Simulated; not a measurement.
EuP

Input file:

```
crystal:
  lattice:
    - [0.0, 2.8976875517, 2.8976875517]
    - [2.8976875517, 0.0, 2.8976875517]
    - [2.8976875517, 2.8976875517, 0.0]
  atoms:
    - { symbol: Eu, position: [0.0, 0.0, 0.0], spin: 7.0 }
    - { symbol: P, position: [0.5, 0.5, 0.5] }
hamiltonian:
  xc: pbe
  pseudopotentials: { kind: paw }
magnetization:
  spin_polarized: true
kpoints:
  mp_grid: { grid: [8, 8, 8] }
scf:
  occupations: { method: fermi_dirac, width: 0.05 }
output:
  forces: true
  stress: true
  eigenvalues: true
  write_density: true
  write_potential: true
  elf: true
  volumetric_format: npy
```

Run with:

```sh
dft run input.yaml --threads 2 --pin off --max-ram 5120MiB --backend cpu --events-out ev --progress --plain --runs-dir out
```

Below, planes, directions and counts refer to the conventional cell (a = 5.80 Å, b = 5.80 Å, c = 5.80 Å, α = 90.00°, β = 90.00°, γ = 90.00°).

Space group Fm-3m; a structure from a database of computed crystals, not necessarily the ambient phase; computed pressure about 2 GPa in this cell; no Hubbard U on the f states and no spin–orbit coupling; spin-polarised.

Computed with an electronic-structure code, Kohn-Sham DFT of a periodic cell, PBE, built-in PAW.

The density is the valence pseudo-density of a PAW calculation; it isn't the true density close to the nuclei.

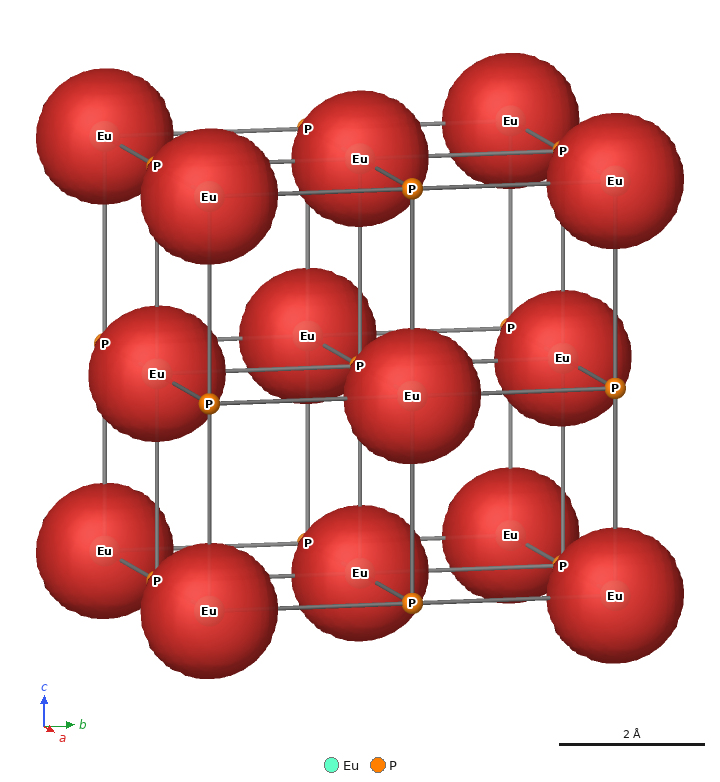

Figure 1. Isosurfaces of the spin density (up minus down) at +0.15 (red) and −0.15 e/Å³ (blue), seen slightly off an axis. Sticks mark near contacts.

### Describe the spin distribution.

The spin density sits on Eu: +6.4 μB (×4) in one cell of 8 atoms, with smaller moments on P (up to −0.22 μB): parallel moments, as they must be, since the calculation's own cell holds one magnetic site. The cell of the calculation (2 atoms) carries 6.2 μB of net spin moment. Only one sign reaches the isovalue.

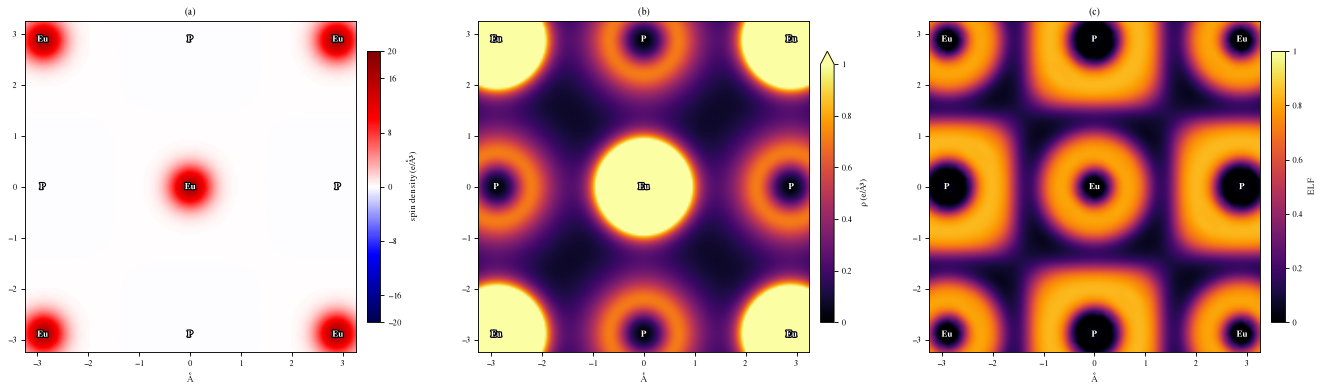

Figure 2. (a) magnetisation density (up minus down); (b) valence pseudo-density; (c) electron localisation function on the (100) plane of the conventional cell.

### Describe what can be read from this map.

- The section cuts through Eu and P sites.
- Eu–P (2.90 Å): ρ is about 0.25 e/Å³ halfway; the ELF peaks at about 0.85 in the valence shell of P, 0.9 Å from its nucleus, and drops to about 0.20 between the two atoms.
- Between the atoms the lowest density in this plane is 0.07 e/Å³.
- The features right at Eu lie inside the PAW spheres, where the map follows smoothed inner orbitals and isn't to be read closely.

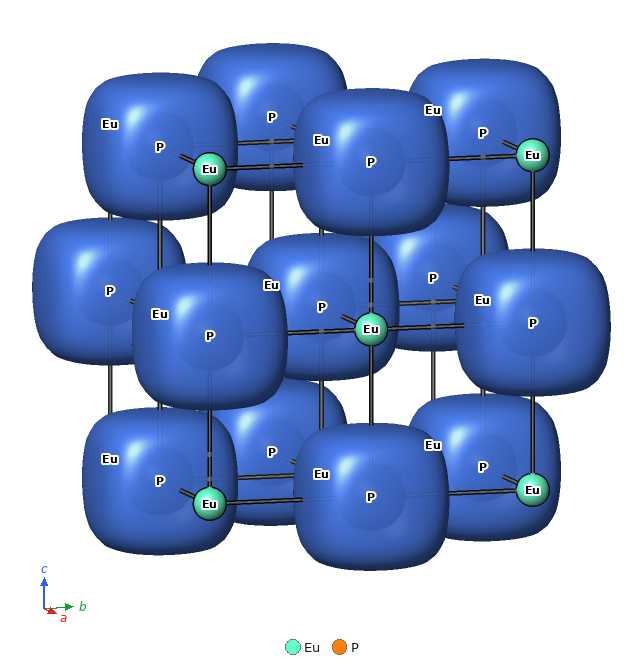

Figure 3. Isosurface of the electron localisation function at 0.6 (blue), seen slightly off an axis. Only the valence region is drawn (cores and ρ < 0.01 e/Å³ removed). Sticks mark near contacts.

### Where are the electrons localised?

The surface consists of four regions wrapped around P (the valence shell of each), counted in one cell of 8 atoms. Regions shared between cells count once.

### Does the calculation make it a metal, or give it a gap?

It has no gap at the Fermi level at this level of theory.

The PBE single point behind this (2 atoms in its input) needed 2.8 s (wall time) on 2 threads of Arm Neoverse V2, with a peak memory of 0.37 GiB. The host was shared, and the program was a development build.
